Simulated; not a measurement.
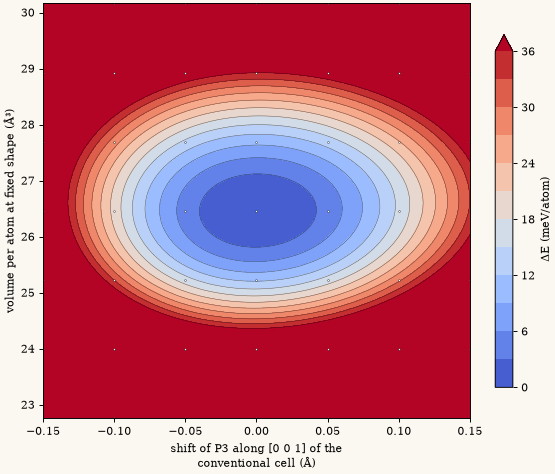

InP (P6_3mc, No. 186; 4 atoms in the cell). 
- The energy is mapped over a free internal coordinate and the cell.
- The first coordinate is: shift of P3 along [0 0 1] of the conventional cell, Cartesian (0 0 1), its symmetry partners moved as symmetry demands (measured in the relaxed cell); the second: volume per atom at fixed shape.
- Nothing is relaxed (all other coordinates fixed).
- The grid has 7 × 7 points.
- Points are written as (first, second).
- All energies are given in meV/atom relative to the lowest grid point.
- The band gap closes in part of the range.
- These are results of DFT PBE, scalar-relativistic, plane waves, PAW, not measurements. Settings: cutoff 420 eV, k-mesh 9×9×6 in the order of the run's cell vectors, gaussian smearing 0.05 eV, no spin polarisation.

The picture shows filled contours, dots at the grid points, one colour for all values above the top of the scale. Between grid points the surface is interpolated.

> Estimate the position of the minimum and the force constants in these coordinates.

The interpolated minimum is at the first coordinate ≈ 0.000 Å, volume per atom at fixed shape ≈ 26.46 Å³. The curvatures there are about 14 eV/Å² and 0.056 eV/(Å³)², with a cross term of about 0 eV/(Å·Å³) (per cell of 4 atoms). Round the minimum the two coordinates are nearly uncoupled.

PAW datasets: the set soft_1.

The run behind this (4 atoms in its input) took 17 min (wall time) on one thread of Arm Neoverse N1. Command: `dft run input.yaml --threads 1 --pin off --max-ram 2048MiB --backend cpu --events-out ev --progress --plain --runs-dir out`. The host was shared, so the time is rough. The program was a development build.
